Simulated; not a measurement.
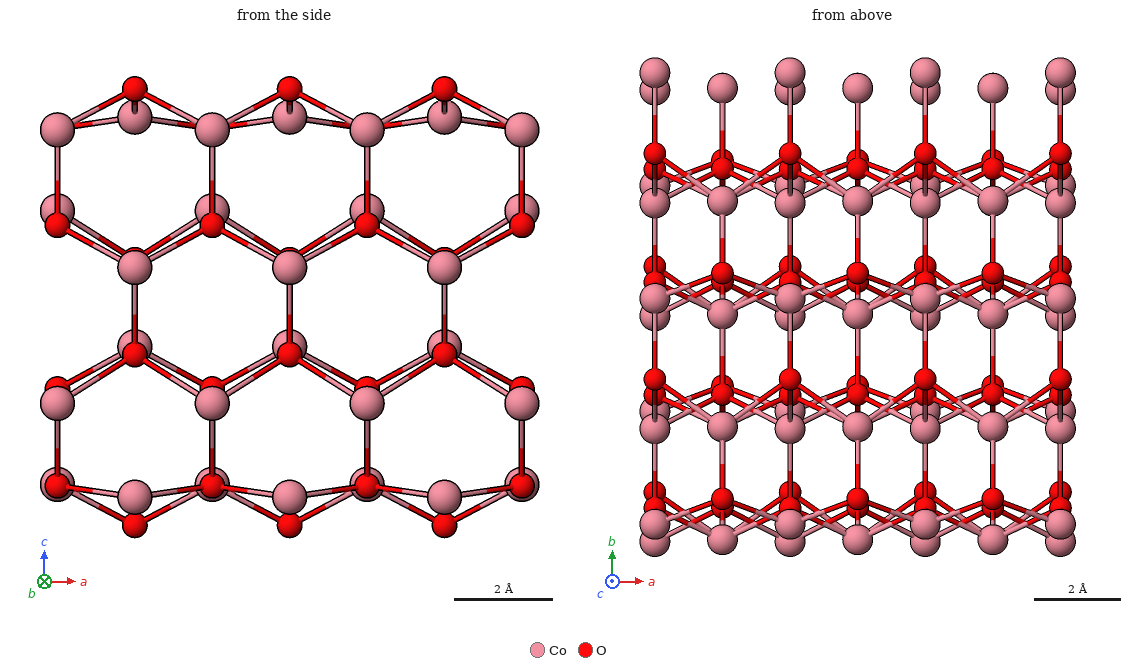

A ball-and-stick picture of a periodic slab, seen from the side and from above. The surface normal points up in side views; the vacuum is left out. 3×2 cells are drawn in the plane, with atoms at the edges repeated.

The cell holds 8 Co, 8 O. The slab was cut from bulk CoO (P6_3mc).

Which atoms terminate the two faces?

Answer. The top face ends in O, the bottom face in O. The two faces are alike.

Give the thickness from the bottom atom to the top atom.

Answer. About 9 Å from the lowest to the highest atom.

What is the orientation of the surface?

Answer. (1 0 0).

All computed values are from the program, DFT PBE, scalar-relativistic, plane waves, PAW. Settings: an energy cutoff of 420 eV, 11×7×1 k-points, Gaussian smearing of 0.05 eV, collinear spins.

Give the work function of each face.

Answer. 4.89 eV on both faces.

Provenance: a structure based on an entry of the Materials Project, from which, or from its relaxed cell, a slab was cut. The atoms were relaxed in a fixed cell with DFT PBE, scalar-relativistic, plane waves, PAW.

The PBE relaxation behind this (16 atoms in its input) took 35 min of wall time on 2 threads of Intel Xeon at 2.7 GHz, with a peak memory of 2 GiB. The command was `dft run input.yaml --threads 2 --pin off --max-ram 5120MiB --backend cpu --events-out ev --progress --plain --runs-dir out`. The host was shared with other jobs. The program was a development build.
